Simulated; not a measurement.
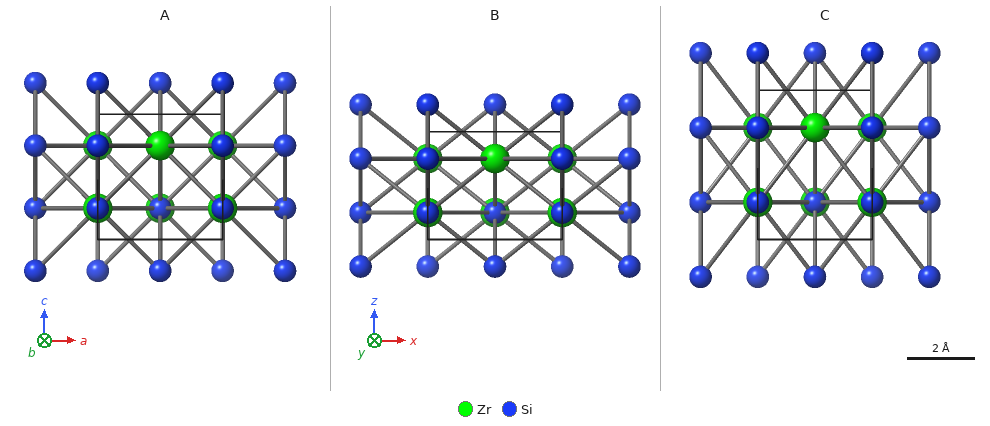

A scan of a crystal of ZrSi (Cmcm): the ratio of the cell's length along z to its lengths across, counted as 1 for the reference, is changed at fixed volume (a c/a path), with the atoms kept at their fractional coordinates. x, y and z are the Cartesian axes of the input. The picture is a ball-and-stick view of the conventional cell (2 times the calculation's cell), repeated 1 × 1 × 1 with one cell outlined, seen along the b axis. Lengths and directions refer to the drawn axes.

The calculation used DFT PBEsol, scalar-relativistic, plane waves, PAW. Settings: plane-wave cutoff 420 eV; k-point mesh 16 × 16 × 14; occupations gaussian; smearing width 0.15 eV; no spin polarisation. Energies (free energies at the smearing named) are counted from the relaxed crystal.

Question: Rank the frames from lowest to highest energy.

Answer: Lowest first: A (the relative ratio 1.00, 0 meV/atom), B (the relative ratio 0.80, 288 meV/atom), C (the relative ratio 1.30, 401 meV/atom). Over the whole scan: of the computed points the lowest is at the relative ratio 1.00, 0 meV/atom. The distortion keeps the space group Cmcm. At the relative ratio 1.30 the cell of the drawing goes a 3.730 → 3.418 Å, b 9.881 → 9.054 Å, c 3.742 → 4.457 Å.

Timing: 9 of the runs behind this (PBEsol single point; inputs of 4 atoms) took 39 to 60 s of wall time each (median 44 s), on one thread of Arm Neoverse V1. Launch command: `dft run input.yaml --threads 1 --pin off --max-ram 2560MiB --backend cpu --events-out ev --progress --plain --runs-dir out`. The hosts were shared, so the times are rough. The program was a development build.
